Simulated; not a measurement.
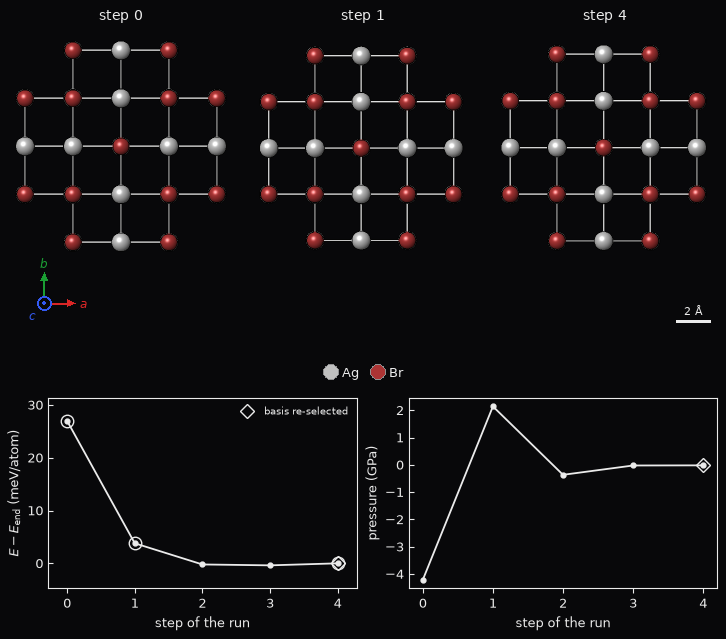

Frames of a relaxation of crystalline AgBr (set up in Fm-3m), marked on the history of the run. The picture is a ball-and-stick view of the conventional cell (4 times the calculation's cell), seen along the c axis. Lengths and directions refer to the drawn axes.

The run lets cell and atoms move.

Method: Kohn-Sham DFT of a periodic cell, LDA, built-in PAW.

Input
```yaml
crystal:
  lattice:
    - [0.0, 2.87015, 2.87015]
    - [2.87015, 0.0, 2.87015]
    - [2.87015, 2.87015, 0.0]
  atoms:
    - { symbol: Ag, position: [0.0, 0.0, 0.0] }
    - { symbol: Br, position: [0.5, 0.5, 0.5] }
hamiltonian:
  xc: lda
  pseudopotentials: { kind: paw }
kpoints:
  mp_grid: { grid: [8, 8, 8] }
scf:
  occupations: { method: fermi_dirac, width: 0.05 }
output:
  forces: true
  stress: true
relax:
  f_tol: 0.01
  max_steps: 40
  cell: { stress_tol: 0.05 }
```

Run as
```bash
dft run input.yaml --threads 2 --pin off --max-ram 5632MiB --backend cpu --events-out ev --progress --plain --runs-dir out
```

What happens along the run?

No atom moves by more than 0.005 Å relative to the cell. The drawn cell changes as follows: a = b = c 5.740 → 5.585 Å (−2.7 %); the volume changes by −7.9 %. Among the contacts that change: Ag–Br 2.870 → 2.792 Å. The space group stays Fm-3m (No. 225). After 3 accepted moves (4 points after the start) the energy has fallen by 27.0 meV per atom. All forces vanish by symmetry, so only the cell relaxes. The pressure goes from −4.21 to −0.02 GPa. At 1 point the geometry stayed and the basis and grid were re-selected for the new cell (energy shift of 0.4 meV per atom at most each time). Energy changes below include the shifts from bases selected anew. From step 0 to 1: volume −10.8 %, energy −23.2 meV per atom. From step 1 to 4: volume +3.2 %, energy −3.8 meV per atom.

| step | E − E(0), meV/atom | pressure, GPa | volume, Å³/atom | note |
| --- | --- | --- | --- | --- |
| 0 | 0.00 | -4.21 | 23.644 |  |
| 1 | -23.18 | 2.14 | 21.095 |  |
| 2 | -27.19 | -0.37 | 21.890 |  |
| 3 | -27.36 | -0.02 | 21.770 |  |
| 4 | -26.98 | -0.02 | 21.770 | same geometry, new basis |

Run time: the LDA cell relaxation behind this (2 atoms in its input) took 3.1 s of wall time on 2 threads of Arm Neoverse V1, with a peak memory of 0.31 GiB. The host was shared, and the program was a development build.
